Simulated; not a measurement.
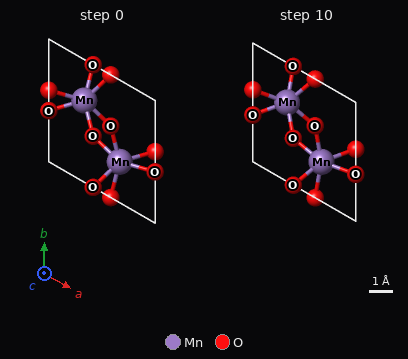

The structure of a crystal of MnO2 (a generated structure, set up in P6_322) before (left) and after (right) a relaxation, at one scale.

Style: ball-and-stick. Shown: the cell of the calculation, along the c axis.

Case: Si → Mn on all its sites, cell and atoms relaxed.

The calculation used DFT PBE, scalar-relativistic, plane waves, PAW.

Input
```yaml
crystal:
  lattice:
    - [5.4554424385, 0.0, 0.0]
    - [-2.7277212192, 4.7245517407, 0.0]
    - [0.0, 0.0, 9.2312014077]
  atoms:
    - { symbol: Mn, position: [0.6666666667, 0.3333333333, 0.9372042249], spin: 1.43 }
    - { symbol: Mn, position: [0.6666666667, 0.3333333333, 0.5627957751], spin: 1.43 }
    - { symbol: Mn, position: [0.3333333333, 0.6666666667, 0.0627957751], spin: 1.43 }
    - { symbol: Mn, position: [0.3333333333, 0.6666666667, 0.4372042249], spin: 1.43 }
    - { symbol: O, position: [0.0, 0.4173772812, 0.0] }
    - { symbol: O, position: [0.4173772812, 0.4173772812, 0.5] }
    - { symbol: O, position: [0.5826227188, 0.0, 0.5] }
    - { symbol: O, position: [0.5826227188, 0.5826227188, 0.0] }
    - { symbol: O, position: [0.0, 0.5826227188, 0.5] }
    - { symbol: O, position: [0.6666666667, 0.3333333333, 0.75] }
    - { symbol: O, position: [0.3333333333, 0.6666666667, 0.25] }
    - { symbol: O, position: [0.4173772812, 0.0, 0.0] }
basis:
  ecutwfc: 420
kpoints:
  mp_grid: { grid: [6, 6, 4] }
hamiltonian:
  xc: pbe
scf:
  occupations: { method: gaussian, width: 0.1 }
output:
  forces: true
  stress: true
  eigenvalues: true
  populations: true
magnetization:
  spin_polarized: true
relax:
  adjacent_minimum: "off"
  f_tol: 0.01
  max_steps: 60
  cell: { stress_tol: 0.1 }
```

Command:
```bash
dft run input.yaml --threads 2 --pin off --max-ram 5120MiB --backend cpu --events-out ev --progress --plain --runs-dir out
```

**Summarise the run.**

Over 6 accepted moves (10 points after the start) the energy falls by 48.9 meV per cell of the calculation. Largest force component: 0.078 eV/Å at the start, 0.0054 eV/Å at the end. The pressure goes from −0.24 to −0.01 GPa. The line search rejected the trial steps at points 4, 6 of the run, counted from 0. At 2 points the geometry stayed and the basis and grid were re-selected for the new cell (energy shift of 10.2 meV per cell of the calculation at most each time). The largest moves relative to the cell, 0.12 Å, are those of O5, O6, O7, O8, O9 and O12. O8 goes along [1 1 0]. By element the largest moves are O 0.12 Å, Mn 0.04 Å. The volume changes by −3.9 %, with a = b 5.455 → 5.282 Å (−3.2 %), c 9.231 → 9.466 Å (+2.5 %). Among the contacts that change: Mn1–O10 1.728 → 1.735 Å, Mn1–O12 1.738 → 1.743 Å. Bond angles that change, for instance: Mn2–O9–Mn4 149.9° → 142.5°. The space group stays P6_322 (No. 182). The run may lie on a higher electronic state than the lowest, so the end point isn't shown to be the ground-state structure. Cost: 7.6 min on 2 threads of Arm Neoverse V2, on a shared host, peak memory 0.84 GiB.
